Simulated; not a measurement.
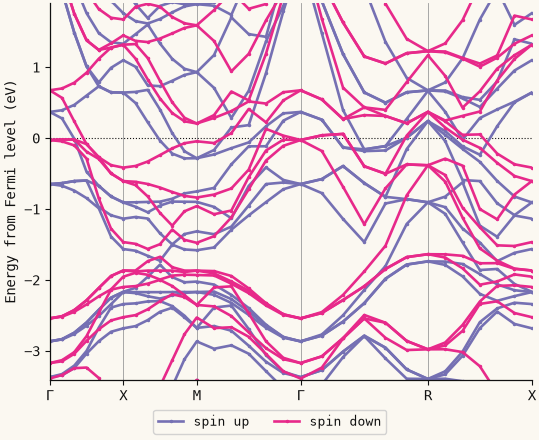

Band structure. Energies are counted from the Fermi level. The path has few k points, so lines between them are rough.

Q: Which system does the plot belong to?
A. Ti3Ni, space group Pm-3m, 4 atoms in the cell (cubic a = 3.935 Å); r2SCAN
B. Hf2S, space group P6_3/mmc (No. 194), 6 atoms in the cell (a = 3.374 Å, c = 11.717 Å (hexagonal axes)); r2SCAN
C. SrMn2As2, space group P-3m1 (No. 164), 5 atoms in the cell (a = 4.076 Å, c = 7.351 Å (hexagonal axes)); LDA+SOC
D. fluorite-type IrSn2, space group Fm-3m (No. 225), 3 atoms in the primitive cell (cubic a = 6.338 Å); revPBE

A: A. A metal: bands cross the Fermi level along this path. A simple cubic lattice: the path Γ–X–M–Γ–R–X runs through the special points of its Brillouin zone.

r2SCAN, all-electron LAPW, collinear spin, ferromagnetic start, no spin-orbit coupling, 7×7×7 k mesh, Fermi-Dirac smearing of 0.05 eV.

The run ends ferromagnetic, with 1.48 μB a cell. The magnetic state is the one that this start led to; another may lie lower. The cell comes from a database of computed structures, and whether it is the stable form of this composition wasn't checked. Bands are joined in order of energy, so crossings between the computed points show as kinks or gaps.

Wall time of the runs: revPBE band structure (3 atoms), 8.6 s on one thread; r2SCAN band structure (2 runs, 4 to 6 atoms), 26 to 65 s each on 2 to 4 threads; LDA band structure with spin-orbit coupling (5 atoms), 2.5 min on 2 threads. They ran on various Arm Neoverse and Intel Xeon processors. This isn't a like-for-like benchmark. The hosts were shared, and the program was a development build.
